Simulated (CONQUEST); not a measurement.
# BaTiO3: 7 runs along one coordinate

System: BaTiO3 (P4mm, 5 atoms in the cell).
Method: Kohn-Sham DFT of a periodic cell, PBE, PseudoDojo NC PBE, no spin polarisation (CONQUEST 1.3).

The 7 runs differ only in the geometry, by an even scaling of the cell at fixed fractional positions. The structure derives from an entry of the Crystallography Open Database.

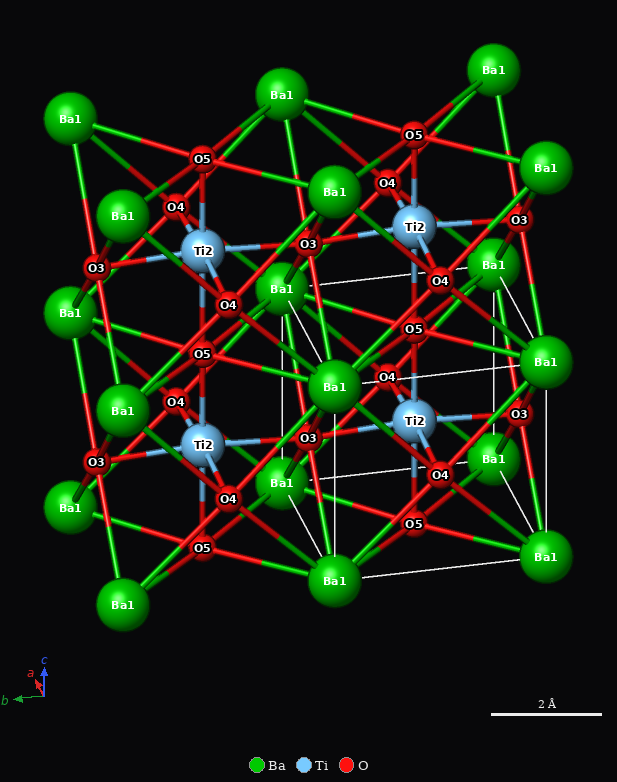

Figure 1. The structure of run 4 (ball-and-stick view of the cell of the calculation, repeated 1 × 2 × 2, seen at an oblique angle; atoms are numbered from 1 in the order of the input).

## Input of run 4
```
IO.Title BaTiO3
IO.Coordinates coords.dat
IO.FractionalAtomicCoords T
IO.Iprint 2
IO.Iprint_init 1
General.NumberOfSpecies 3
General.PseudopotentialType hamann
AtomMove.TypeOfRun static
AtomMove.FullStress T
Grid.PointsAlongX 48
Grid.PointsAlongY 48
Grid.PointsAlongZ 48
DM.SolutionMethod diagon
Diag.MPMesh T
Diag.GammaCentred T
Diag.MPMeshX 7
Diag.MPMeshY 7
Diag.MPMeshZ 7
Diag.kT 0.00183747
minE.SCTolerance 1e-6
SC.MaxIters 100
IO.AtomChargeOutput T
%block ChemicalSpeciesLabel
1 137.330 Ba
2 47.880 Ti
3 16.000 O
%endblock
```

Command:
```bash
OMP_NUM_THREADS=1 Conquest
```

Lattice vectors (Å) and fractional positions of run 4:
```
   3.999800    0.000000    0.000000
   0.000000    3.999800    0.000000
   0.000000    0.000000    4.018000
Ba  0.000000  0.000000  0.000000
Ti  0.500000  0.500000  0.510000
O   0.500000  0.000000  0.483000
O   0.000000  0.500000  0.483000
O   0.500000  0.500000  0.981000
```

Run 6 has the same physical settings and fractional positions; its lattice vectors (Å) are:
```
   4.052435    0.000000    0.000000
   0.000000    4.052435    0.000000
   0.000000    0.000000    4.070874
```

## Results, with one run withheld

| run | volume per atom (Å³) | free energy per atom, from the lowest run given (meV) | pressure (GPa) | gap on the mesh (eV) |
| --- | --- | --- | --- | --- |
| 1 | 12.085 | 67.81 | 19.82 | 1.64 |
| 2 | 12.342 | 40.41 | 14.47 | 1.60 |
| 3 | 12.599 | 20.47 | 10.45 | 1.57 |
| 4 | 12.856 | 6.99 | 6.46 | 1.54 |
| 5 | 13.113 | 0.00 | 2.55 | 1.51 |
| 6 | 13.371 | ? | ? | ? |
| 7 | 13.628 | 0.89 | −3.19 | 1.44 |

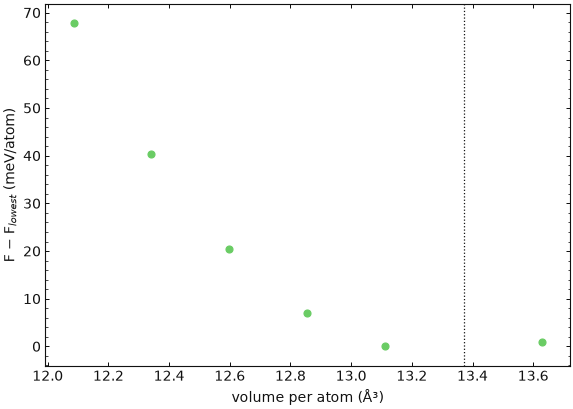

Figure 2. Free energy per atom of the runs given; the dotted line marks run 6.

Fit the runs given and predict run 6.

A cubic polynomial in V^(−2/3) (the Birch–Murnaghan form), fitted to the 6 runs given, misses them by at most 0.17 meV per atom. With x = V^(−2/3) − 0.18319 Å⁻², it reads F = 11.662 + 5112.2 x + 4.817e+05 x² + 9.6665e+05 x³ (meV per atom). At run 6 it gives −2.01 meV per atom, and the run itself gives −1.77. The slope of the fit gives a pressure −dF/dV of −0.38 GPa there, and the run prints −0.34 GPa. The fit has its minimum at 13.339 Å³ per atom, where V d²F/dV² gives 157 GPa. Cell shape and fractional positions are held, so this is the stiffness under even scaling; the relaxed bulk modulus wasn't computed. The gap on the mesh goes, without turning, from 1.64 eV in run 1 to 1.44 eV in run 7; run 6 has 1.47 eV. These are gaps of this functional on this mesh, which can miss the band edges; they aren't the measured gap.

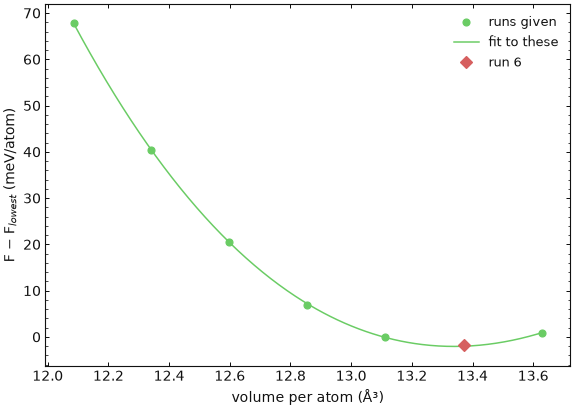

Figure 3. The fit and the withheld run.

## Some lines of the output (run 6)
```
[...]
      Using Fermi-Dirac smearing
          DFT Total Energy                 :      -136.757883131691926 Ha
          Free Energy (E-TS)               :      -137.656872764124500 Ha
          DFT Total Energy                 :      -133.884282638777279 Ha
          DFT Total Energy                 :      -137.151215719942229 Ha
          DFT Total Energy                 :      -137.261516690885998 Ha
          DFT Total Energy                 :      -137.301358833218131 Ha
          DFT Total Energy                 :      -137.310970689393457 Ha
          DFT Total Energy                 :      -137.311538616579298 Ha
          DFT Total Energy                 :      -137.311608009432064 Ha
          DFT Total Energy                 :      -137.311611023112903 Ha
          DFT Total Energy                 :      -137.311614759255292 Ha
      |* DFT total energy        =      -137.311614759255292 Ha
    force: Average pressure:     -0.34132817 GPa
```

Notes: Also noted for this run: readDiagInfo: matrix size is a prime number 53; readDiagInfo: prime: set block_size_c = block_size_r = 1. Points of doubt noted for this run: small atomic basis. With a small basis of atomic orbitals these values can differ much from converged plane-wave results.

Run times: 7 timed runs behind this (PBE equation of state) needed 2.3 to 2.6 min of wall time each (median 2.4 min), on one thread of Intel Xeon 6975P-C (Granite Rapids). The hosts were shared with other jobs.
